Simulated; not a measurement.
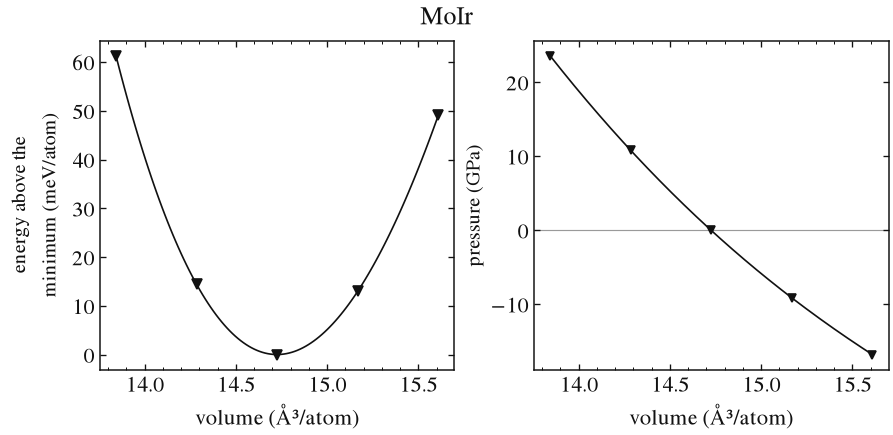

Caption: Energy above the minimum and pressure against volume for MoIr, space group Pmma (No. 51).

A third-order Birch–Murnaghan fit gives V0 = 14.73 Å³/atom, B0 = 330 GPa and B′ = 4.6. The energy above the minimum is 61.3 meV/atom at volume 13.843 Å³/atom and 49.1 meV/atom at 15.610 Å³/atom; the lowest computed point is at volume 14.726 Å³/atom (0.0 meV/atom). The pressure falls from 23.58 GPa at volume 13.843 Å³/atom to −16.80 GPa at 15.610 Å³/atom, and changes sign near 14.73 Å³/atom. The solid is metallic at every point.

Method: third-order Birch-Murnaghan fit to density functional energies at scaled volumes of the given relaxed cell, shape and atoms relaxed at each volume (as far as symmetry leaves them free); energies count from the fitted minimum; plane waves with PAW datasets, Γ-centred k mesh. Level: r2SCAN, no spin polarisation.

```json
{"setting": "wave cutoff", "value": "500 eV"}
{"setting": "k mesh", "value": "10×16×10"}
{"setting": "occupations", "value": "Gaussian"}
{"setting": "smearing width", "value": "0.1 eV"}
```

Structure:
```yaml
crystal:
  lattice:
    - [4.43254, 0.00000, 0.00000]
    - [0.00000, 2.75768, 0.00000]
    - [0.00000, 0.00000, 4.81906]
  atoms:
    - { symbol: Mo, position: [0.25000, 0.00000, 0.17048] }
    - { symbol: Mo, position: [0.75000, 0.00000, 0.82952] }
    - { symbol: Ir, position: [0.25000, 0.50000, 0.67546] }
    - { symbol: Ir, position: [0.75000, 0.50000, 0.32454] }
```

Wall-clock times with 4 atoms in the input, where recorded: r2SCAN fixed-volume relaxation (4 runs), 2.7 to 3.3 min each; r2SCAN cell relaxation, 6 min. They ran on one thread (processor not recorded). Each time covers all that its run computed. The program was a development build.
